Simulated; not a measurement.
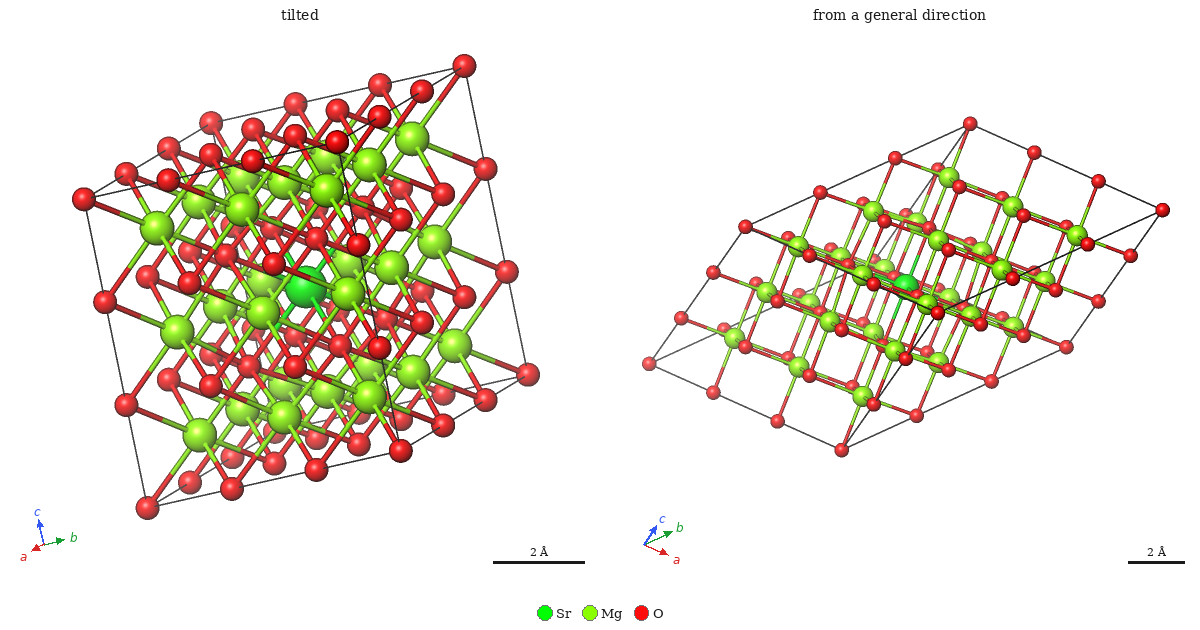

We look at a ball-and-stick model of the crystal slightly off an axis and from a general direction. The supercell is outlined; an atom on or near a face, edge or corner is repeated at each equivalent position. The host is MgO, in a cell of 54 sites, and the cell is neutral.

Question: What kind of defect was put in?

Answer: Strontium on a magnesium site (a substitutional impurity). It is bonded to six O in an octahedral arrangement at about 2.3 Å.

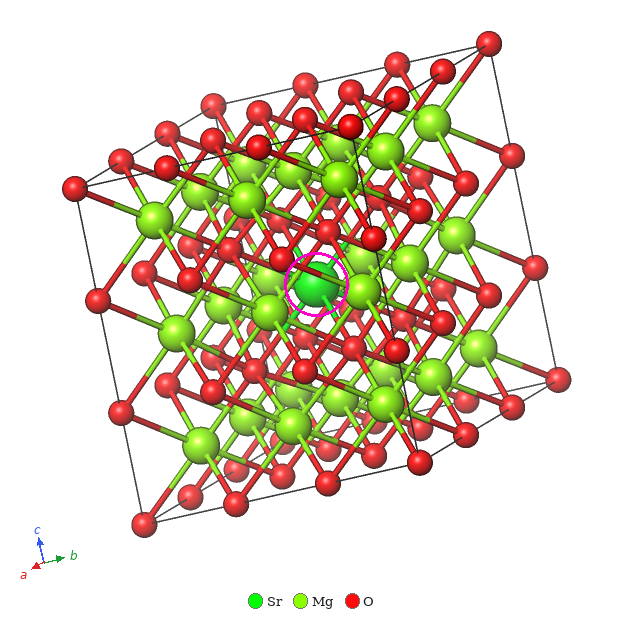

The same cell with a ring at the defect's site.

The atoms were relaxed in the host's cell with DFT PBE, scalar-relativistic, plane waves, PAW.

The PBE relaxation behind this (54 atoms in its input) took 29 s of wall time on 8 threads of Arm Neoverse V2, with a peak memory of 2 GiB. The machine was shared with other jobs. The program was a development build.
